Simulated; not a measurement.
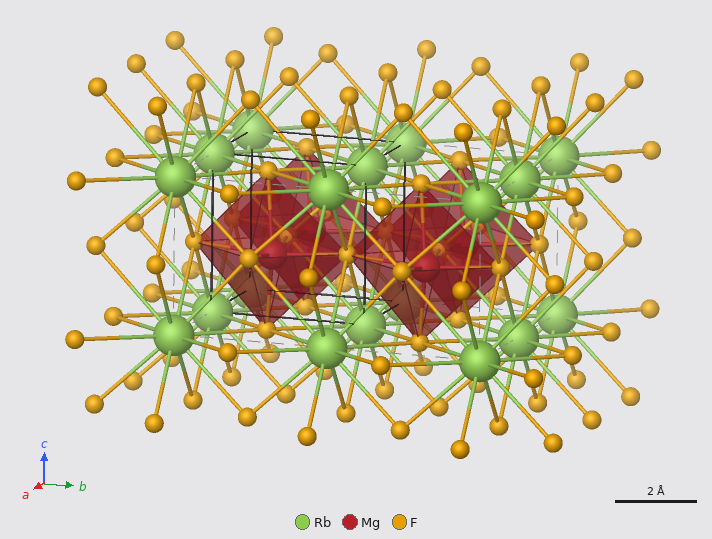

Figure: polyhedral view slightly off an axis. The simulation cell (solid box) is repeated to 2×2×1 cells. Some neighbours outside the box are added.

Full input:
```yaml
crystal:
  lattice:
    - [3.9654907076, 0.08113868, -0.08113868]
    - [0.08113868, 3.9654907076, -0.08113868]
    - [-0.08113868, -0.08113868, 3.9654907076]
  atoms:
    - { symbol: Rb, position: [0.0051508916, 0.0051508916, -0.0051508916] }
    - { symbol: Mg, position: [0.5221031208, 0.5221031208, 0.4778968792] }
    - { symbol: F, position: [0.0025875303, 0.4898542185, 0.5196957612] }
    - { symbol: F, position: [0.4803042388, 0.0025875303, 0.5101457815] }
    - { symbol: F, position: [0.4898542185, 0.4803042388, -0.0025875303] }
basis:
  ecutwfc: 420
kpoints:
  mp_grid: { grid: [6, 6, 6] }
hamiltonian:
  xc: pbe
scf:
  occupations: { method: gaussian, width: 0.02 }
output:
  forces: true
  stress: true
  eigenvalues: true
```

Computational set-up: DFT PBE, scalar-relativistic, plane waves, PAW, wavefunction cutoff 420 eV, a 6×6×6 k-point mesh, Gaussian smearing of 0.02 eV, no spin polarisation.

> What does the calculation say: metal or gapped?

An insulator at this level, with a gap of 7.82 eV on the k-mesh (the true edges may lie between mesh points, so the gap can be somewhat smaller).

> How far is the cell from zero pressure?

The computed pressure is 11.6 GPa (compressed: it would expand).

The structure was taken from a structure listed in the Materials Project. The cell was then strained or its atoms displaced on purpose. A calculation with the program used it as input.

At this level of theory the cell isn't at rest (compressed, at 12 GPa and force components up to 0.9 eV/Å), so its distances can differ from those at equilibrium, the more so the softer the solid.

Timing: the PBE single point behind this (5 atoms in its input) took 4.3 s of wall time on one thread (processor not recorded). The program was a development build.
